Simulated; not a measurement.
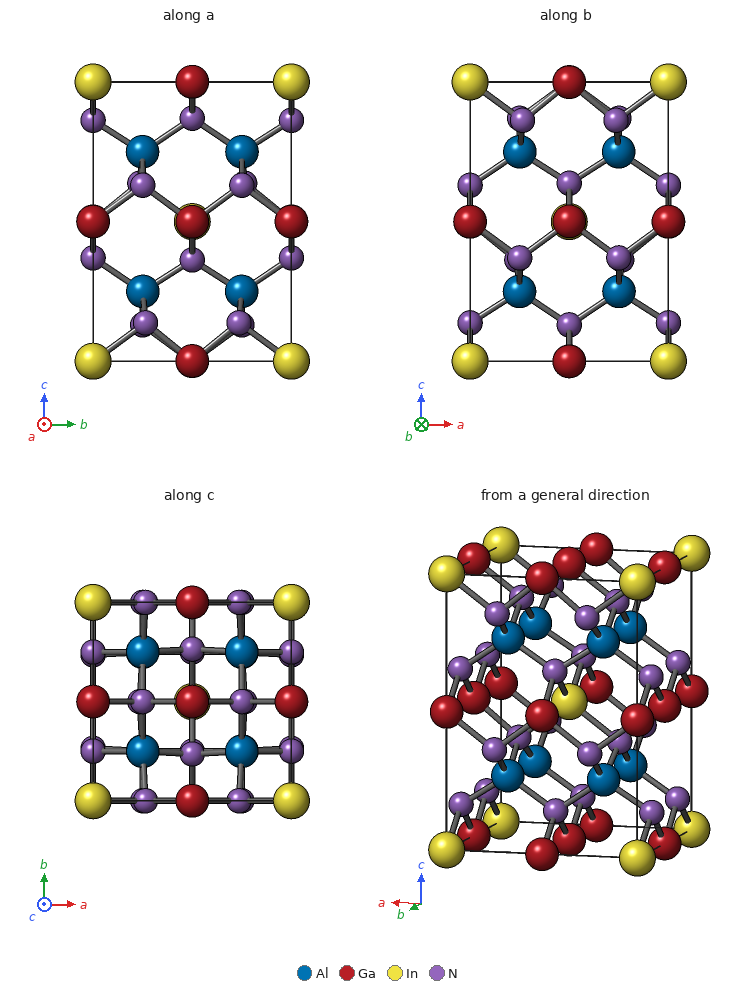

Crystal structure, ball-and-stick style, seen along the a axis, along the b axis, along the c axis and from a general direction. The parallelepiped is the conventional unit cell.

Bonding distances used: Al–N up to 2.38 Å, Ga–N up to 2.44 Å, In–N up to 2.77 Å (cut-off distances).

The composition is Al4InGa3N8.

### What does the coordination shell of Al look like?

Each Al has four N in a tetrahedral arrangement.

### In how many dimensions do the bonds extend?

The bonds build a three-dimensional framework.

The structure was taken from a structure listed in the Materials Project, with elements exchanged, so it need not be a known form of the compound. A relaxation with the program, DFT LDA, scalar-relativistic, plane waves, PAW gave the geometry drawn.

The LDA cell relaxation behind this (16 atoms in its input) needed 2 min on 2 threads of AMD EPYC 7R43 (Zen 3), with a peak memory of 0.69 GiB. The host was shared, and the program was a development build.
